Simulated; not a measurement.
System: CaC₂, space group C2/c (No. 15).

Starting cell:
```
Ca C
1.0
     3.29783   -2.08129    0.00000
     3.29783    2.08129    0.00000
    -2.19799    0.00000    7.04938
Ca C
2 4
Direct
  0.17452 0.82548 0.75000
  0.82548 0.17452 0.25000
  0.42071 0.13967 0.56012
  0.86033 0.57929 0.93988
  0.13967 0.42071 0.06012
  0.57929 0.86033 0.43988
```

Computed with an electronic-structure code: volume and cell lengths of one structure relaxed by several density functionals; plane waves with PAW datasets, Γ-centred k mesh. All runs: no spin polarisation.

```json
{"setting": "occupations", "value": "Gaussian"}
{"setting": "smearing width", "value": "0.02 eV"}
```

The space group named is that of the starting cell.

What does the calculation give for the volume by functional? The cases: LDA; PBE+D3(BJ); PBE.

LDA gives 14.89 Å³/atom, PBE+D3(BJ) 15.74 Å³/atom and PBE 16.30 Å³/atom.

```
functional  volume (Å³/atom)  gap on the k mesh (eV)
       LDA             14.89                   1.622
PBE+D3(BJ)             15.74                   1.906
       PBE             16.30                   2.064
```

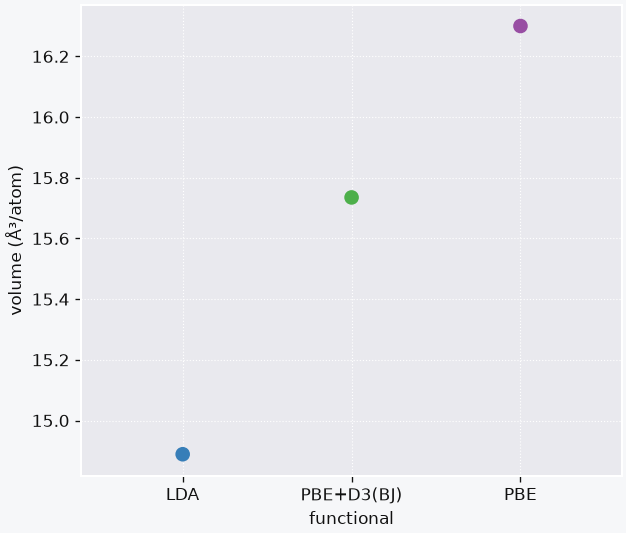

Wall-clock times with 6 atoms in the input, where recorded: PBE cell relaxation, 77 s; LDA cell relaxation, 1.9 min; PBE+D3(BJ) cell relaxation, 1.9 min. They ran on one thread of Arm Neoverse V1. The times give a sense of scale, and aren't a controlled comparison. The hosts were shared, so the times are rough. The program was a development build.
